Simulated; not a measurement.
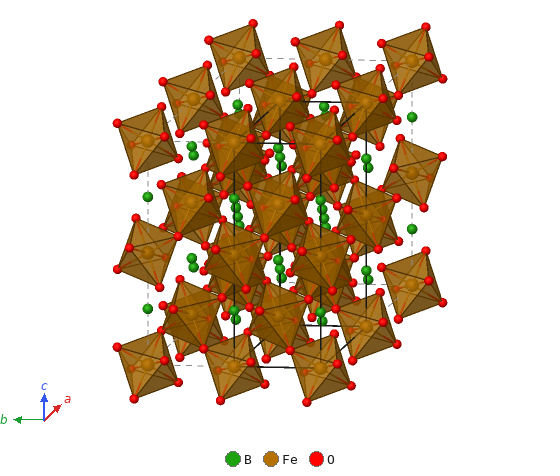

Polyhedra are drawn about Fe (bonds: Fe–O below 2.3 Å); other atoms are plain spheres.

System FeBO3 (space group R-3c, No. 167); source of the atomic positions: coordinates from a relaxation with DFT, PAW plane waves, r2scan+U.

Sharing among the drawn polyhedra:

```csv
site,polyhedron,corner-sharing neighbours,edge-sharing,face-sharing,bond (Å)
Fe,FeO6 octahedron,6,0,0,2.04
```

They form a three-dimensional framework of corner-sharing octahedra.

Run time: the run behind this (10 atoms in its input) needed 10 min of wall time on 2 threads (processor not recorded). The program was a development build.
